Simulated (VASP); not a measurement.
```
Ga P
1.0
     5.51074    0.00000    0.00000
     0.00000    5.51074    0.00000
     0.00000    0.00000    5.51074
Ga P
4 4
Direct
  0.00000 0.00000 0.00000
  0.50000 0.50000 0.00000
  0.50000 0.00000 0.50000
  0.00000 0.50000 0.50000
  0.50000 0.00000 0.00000
  0.00000 0.50000 0.00000
  0.00000 0.00000 0.50000
  0.50000 0.50000 0.50000
```

Space group Fm-3m; changed on purpose from its base cell (In replaced by Ga, lengths x 0.952, strained and moved within the space group); computed pressure about −11 GPa in this cell.

These are results of VASP, Kohn-Sham DFT of a periodic cell, PBE, VASP PAW PBE potentials, recommended, not measurements.

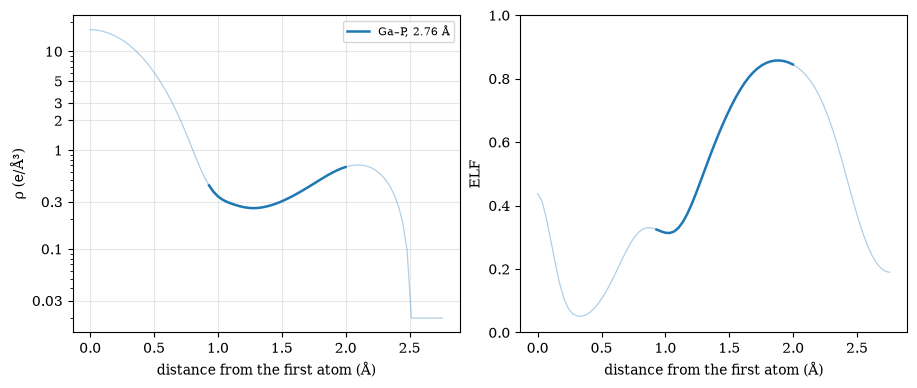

GaP. Valence electron density and ELF along straight lines between neighbouring atoms. Thin, pale parts lie inside the atomic spheres.

Core electrons are frozen (PAW), and the valence fields are smoothed inside the atomic spheres.

What can be read from the curves?

Ga–P (2.76 Å): ρ at the midpoint is about 0.27 e/Å³; the ELF peaks at about 0.85 in the valence shell of P, 0.9 Å from its nucleus, and drops to about 0.30 between the two atoms.

The PBE single point behind this (2 atoms in its input) took 36 s (wall time) on one MPI rank of Intel Xeon 6975P-C (Granite Rapids). The command was `mpirun -np 1 vasp_std > vasp.out`. The host was shared, so the time is rough.
